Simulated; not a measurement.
K$_{8}$Nb$_{7}$O$_{24}$ and related structures: several calculations on one system

### Relaxation

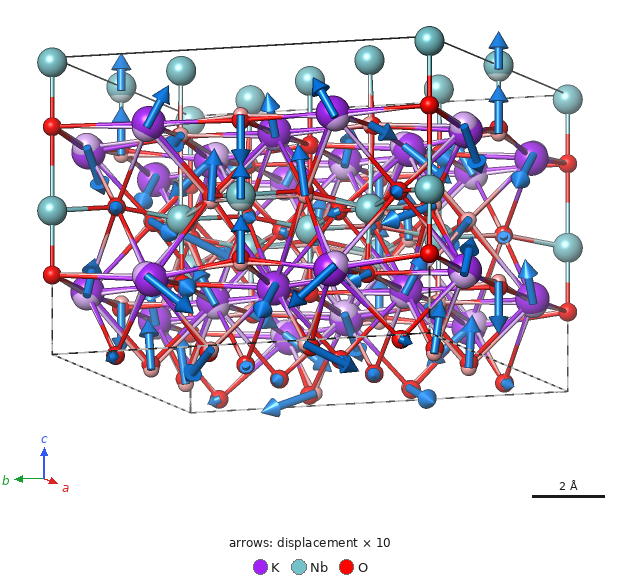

A relaxation of a defect cell of composition K8Nb7O24. The starting structure is drawn faded, the final one solid; blue arrows show the displacements, 10 times their true length.

Style: ball-and-stick. Shown: the conventional cell (2 times the calculation's cell), from a free direction. Lengths and directions refer to the drawn axes.

Case: Nb vacancy (site a), charge +0, atoms relaxed at the host's cell.

Method: DFT PBE, scalar-relativistic, plane waves, PAW. Settings: plane-wave cutoff 420 eV; k-point mesh 2 × 2 × 2; occupations gaussian; smearing width 0.01 eV; collinear spin; atoms relaxed in a fixed cell; force threshold 0.025 eV/Å; at most 45 steps.

### Describe the change and its energy.

The energy falls by 1.106 eV per cell of the calculation in 8 accepted moves (10 points after the start). The largest force component goes from 2.2 to 0.012 eV/Å. 2 steps only repeated the SCF at the same geometry. The largest moves, 0.18 Å, are those of K atoms. Largest moves by element: K 0.18 Å, O 0.18 Å, Nb 0.11 Å. The cell stays as it was. Near-neighbour distances that change, for instance: Nb–O 2.387 → 2.128 Å, Nb–O 2.008 → 1.829 Å, K–Nb 3.481 → 3.644 Å, K–O 3.011 → 2.851 Å. Among the angles between lasting bonds that change: K–O–K 171.8° → 160.7°, K–O–K 83.1° → 73.9°, K–O–K 176.1° → 169.9°.

Limits of the set-up: the k-point mesh may be coarse for a cell with partly filled bands; the periodic images lie only 8.4 Å apart, so the values are limited by the cell's size.

### Relaxation

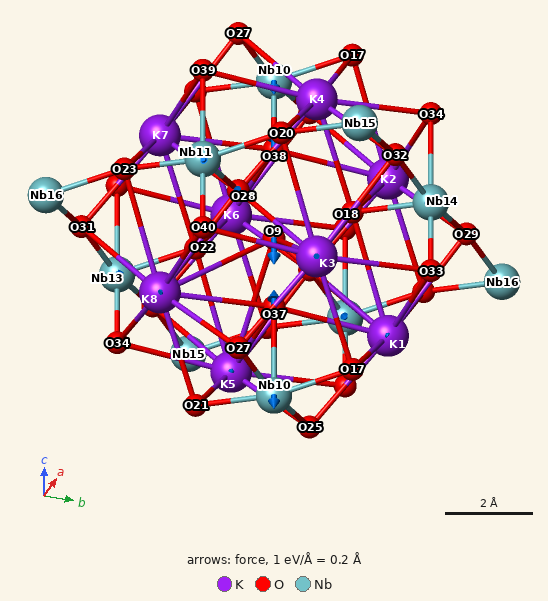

Starting geometry of a defect cell of composition K₈Nb₇O₂₅ with the computed forces as blue arrows. A ball-and-stick model of the atoms within 5.8 Å of the atom that moves most (axes of the conventional cell (2 times the calculation's cell) (origin shifted)), seen from a free direction. Lengths and directions refer to the drawn axes.

Case: O on a Nb site (a), charge +0, atoms relaxed at the host's cell.

Level of theory: DFT PBE, scalar-relativistic, plane waves, PAW.

The input:
```yaml
crystal:
  lattice:
    - [0.0, 0.0, -8.4411725844]
    - [7.986165282, 0.0, -4.2205862922]
    - [0.0, -7.986165282, -4.2205862922]
  atoms:
    - { symbol: K, position: [0.496747866, 0.25, 0.25] }
    - { symbol: K, position: [0.996747866, 0.25, 0.25] }
    - { symbol: K, position: [0.246747866, 0.25, 0.75] }
    - { symbol: K, position: [0.746747866, 0.25, 0.75] }
    - { symbol: K, position: [0.246747866, 0.75, 0.25] }
    - { symbol: K, position: [0.746747866, 0.75, 0.25] }
    - { symbol: K, position: [0.496747866, 0.75, 0.75] }
    - { symbol: K, position: [0.996747866, 0.75, 0.75] }
    - { symbol: O, position: [0.4878540146, 0.5, 0.5], spin: 0.167 }
    - { symbol: Nb, position: [0.9878540146, 0.5, 0.5] }
    - { symbol: Nb, position: [0.2378540146, 0.5, 0.0] }
    - { symbol: Nb, position: [0.7378540146, 0.5, 0.0] }
    - { symbol: Nb, position: [0.2378540146, 0.0, 0.5] }
    - { symbol: Nb, position: [0.7378540146, 0.0, 0.5] }
    - { symbol: Nb, position: [0.4878540146, 0.0, 0.0] }
    - { symbol: Nb, position: [0.9878540146, 0.0, 0.0] }
    - { symbol: O, position: [0.1387004081, 0.25, 0.5] }
    - { symbol: O, position: [0.6387004081, 0.25, 0.5], spin: 0.167 }
    - { symbol: O, position: [0.8887004081, 0.25, 0.0] }
    - { symbol: O, position: [0.3887004081, 0.25, 0.0] }
    - { symbol: O, position: [0.8887004081, 0.75, 0.5] }
    - { symbol: O, position: [0.3887004081, 0.75, 0.5], spin: 0.167 }
    - { symbol: O, position: [0.1387004081, 0.75, 0.0] }
    - { symbol: O, position: [0.6387004081, 0.75, 0.0] }
    - { symbol: O, position: [0.1387004081, 0.5, 0.25] }
    - { symbol: O, position: [0.6387004081, 0.5, 0.25], spin: 0.167 }
    - { symbol: O, position: [0.8887004081, 0.5, 0.75] }
    - { symbol: O, position: [0.3887004081, 0.5, 0.75], spin: 0.167 }
    - { symbol: O, position: [0.8887004081, 0.0, 0.25] }
    - { symbol: O, position: [0.3887004081, 0.0, 0.25] }
    - { symbol: O, position: [0.1387004081, 0.0, 0.75] }
    - { symbol: O, position: [0.6387004081, 0.0, 0.75] }
    - { symbol: O, position: [0.5205968033, 0.0, 0.5] }
    - { symbol: O, position: [0.0205968033, 0.0, 0.5] }
    - { symbol: O, position: [0.2705968033, 0.0, 0.0] }
    - { symbol: O, position: [0.7705968033, 0.0, 0.0] }
    - { symbol: O, position: [0.2705968033, 0.5, 0.5], spin: 0.167 }
    - { symbol: O, position: [0.7705968033, 0.5, 0.5] }
    - { symbol: O, position: [0.5205968033, 0.5, 0.0] }
    - { symbol: O, position: [0.0205968033, 0.5, 0.0] }
  host:
    lattice:
      - [3.993082641, 0.0, 0.0]
      - [0.0, 3.993082641, 0.0]
      - [0.0, 0.0, 4.2205862922]
    atoms:
      - { symbol: K, position: [0.5, 0.5, 0.506504268] }
      - { symbol: Nb, position: [0.0, 0.0, 0.0242919707] }
      - { symbol: O, position: [0.5, 0.0, 0.9725991839] }
      - { symbol: O, position: [0.0, 0.5, 0.9725991839] }
      - { symbol: O, position: [0.0, 0.0, 0.4588063934] }
basis:
  ecutwfc: 420
  xc_grid: 2
kpoints:
  mp_grid: { grid: [2, 2, 2], shift: [0.0, 0.0, 0.0] }
hamiltonian:
  xc: pbe
scf:
  occupations: { method: gaussian, width: 0.01 }
output:
  forces: true
  stress: false
  eigenvalues: true
  populations: true
  charged_corrections: { defect_position: [0.48785401, 0.5, 0.5] }
  write_density: true
  write_potential: true
  elf: true
  volumetric_format: npy
magnetization:
  spin_polarized: true
relax:
  adjacent_minimum: "off"
  f_tol: 0.025
  max_steps: 45
```

Command:
```bash
dft run input.yaml --threads 4 --pin off --max-ram 6144MiB --backend cpu --events-out ev --progress --plain --runs-dir out
```

**What follows when this structure is relaxed?**

It isn't relaxed: the largest force vector, on O9, is 3.58 eV/Å. The final displacements follow the starting forces only in part (cosine between the two patterns 0.63). After 8 accepted moves (9 points after the start) the energy has fallen by 3.389 eV per cell of the calculation. The largest force component goes from 3.6 to 0.02 eV/Å. The line search rejected the trial step at point 3 of the run, counted from 0. O9 moves most: 0.38 Å along −c. By element the largest moves are O 0.38 Å, K 0.14 Å, Nb 0.03 Å. The cell doesn't change. Near-neighbour distances that change, for instance: O9–O37 1.834 → 1.211 Å, Nb10–O37 2.387 → 2.638 Å, K1–O9 3.481 → 3.259 Å, K2–O17 3.011 → 3.173 Å. New near contacts form: O9–O37 (1.83 → 1.21 Å). Among the angles between lasting bonds that change: O17–Nb10–O21 167.5° → 157.2°, K2–O38–K7 171.8° → 164.3°, K1–O37–K8 171.8° → 165.1°. The program noted that the starting moments weren't kept. The run took 6.2 min on 4 threads of Arm Neoverse V1, on a shared host, peak memory 2.3 GiB.

Limits of the set-up: the k-point mesh may be coarse for a cell with partly filled bands; the periodic images lie only 8.4 Å apart, so the values are limited by the cell's size.

### Defect

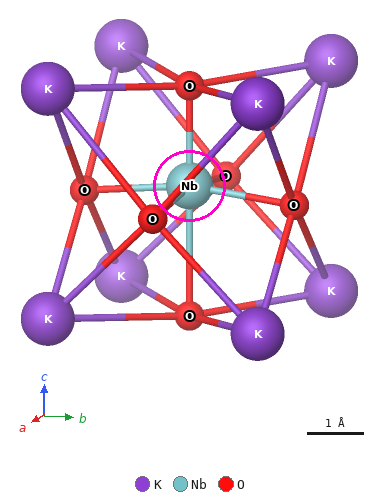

Perfect KNbO₃. A ball-and-stick model of the atoms within 3.8 Å of one point, seen slightly off an axis.

Method: DFT PBE, scalar-relativistic, plane waves, PAW. (plane-wave cutoff 420 eV; k-point mesh 2 × 2 × 2; occupations gaussian; smearing width 0.01 eV; collinear spin) The cell is small and the k-mesh coarse, so the numbers are rough. The axes drawn are those of the host's conventional cell.

A niobium atom is replaced by oxygen at the ringed place, in charge state 0. The supercell has 40 sites, and the atoms are relaxed at the host's cell.

### Predict the relaxed surroundings of the defect.

In the host the Nb atom has 5 O at 1.83 to 2.01 Å; the O atom ends with 1 O at 1.21 Å. Of the host's atoms, an oxygen atom moves furthest from its site, by 0.25 Å. The O atom itself moves about 0.37 Å from where it was put, the exact value depending on how a shift of the host is counted. Relaxing the atoms from the host's sites lowers the energy by 3.39 eV. At a tolerance of 0.02 Å the relaxed supercell has space group I4mm.

The relaxed defect, seen from the same direction:

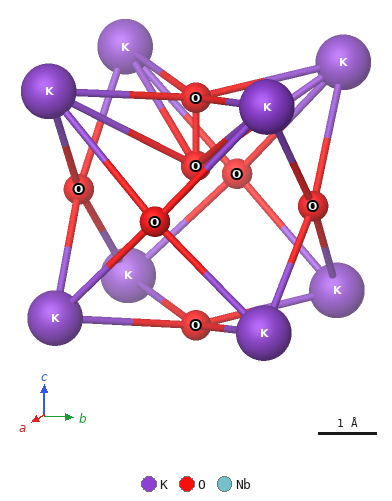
